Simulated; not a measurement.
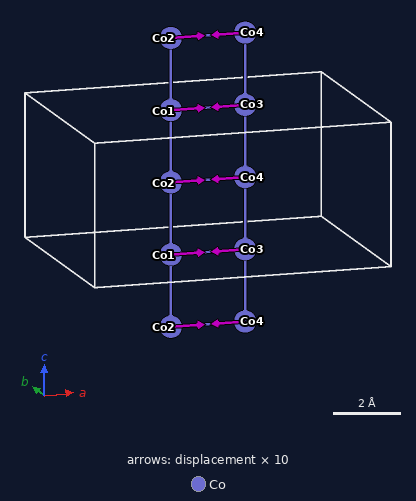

A relaxation of a wire of composition Co. The starting structure is drawn; purple arrows show the displacements (the part carried along by the change of the cell is left out), magnified 10 times.

The picture is a ball-and-stick view of the cell of the calculation, with the vacuum cut short, seen slightly off an axis.

Case: ladder chain of atoms.

These are results of DFT PBE, scalar-relativistic, plane waves, PAW, not measurements.

Input
```yaml
crystal:
  lattice:
    - [11.3, 0.0, 0.0]
    - [0.0, 9.3, 0.0]
    - [0.0, 0.0, 4.4599958059]
  atoms:
    - { symbol: Co, position: [0.3963939027, 0.5, 0.0], spin: 1.86 }
    - { symbol: Co, position: [0.3963939027, 0.5, 0.5], spin: 1.86 }
    - { symbol: Co, position: [0.6036060973, 0.5, 0.0], spin: 1.86 }
    - { symbol: Co, position: [0.6036060973, 0.5, 0.5], spin: 1.86 }
basis:
  ecutwfc: 420
kpoints:
  mp_grid: { grid: [1, 1, 15] }
hamiltonian:
  xc: pbe
scf:
  occupations: { method: gaussian, width: 0.05 }
output:
  forces: true
  stress: true
  eigenvalues: true
  populations: true
  write_density: true
  write_potential: true
  elf: true
  volumetric_format: npy
magnetization:
  spin_polarized: true
relax:
  adjacent_minimum: "off"
  f_tol: 0.01
  max_steps: 45
  cell: { fix: [a, b, alpha, beta, gamma], stress_tol: 0.03 }
```

Run as
```bash
dft run input.yaml --threads 2 --pin off --max-ram 5120MiB --backend cpu --events-out ev --progress --plain --runs-dir out
```

What happened in the run?

Answer. The largest moves relative to the layer's centre, 0.11 Å, are those of Co1, Co2, Co3 and Co4. Along the periodic axis the drawn cell goes c 4.460 → 4.533 Å (+1.6 %). Among the contacts that change: Co1–Co3 2.341 → 2.116 Å, Co1–Co2 2.230 → 2.266 Å. The energy falls by 0.330 eV per cell of the calculation in 4 accepted moves (5 points after the start). The largest force component goes from 1.2 to 0.0023 eV/Å. The SCF was repeated once at an unchanged geometry on a basis and grid sized afresh for the cell, which shifted the energy by 0.9 meV per cell of the calculation at most.

Limits of the set-up: the k-point mesh is coarse for a cell with partly filled bands.

Timing: a run of the PBE cell relaxation behind this (4 atoms in its input) took 1.7 min on 2 threads of Arm Neoverse V2, with a peak memory of 0.92 GiB. The host was shared, so the time is rough. The program was a development build.
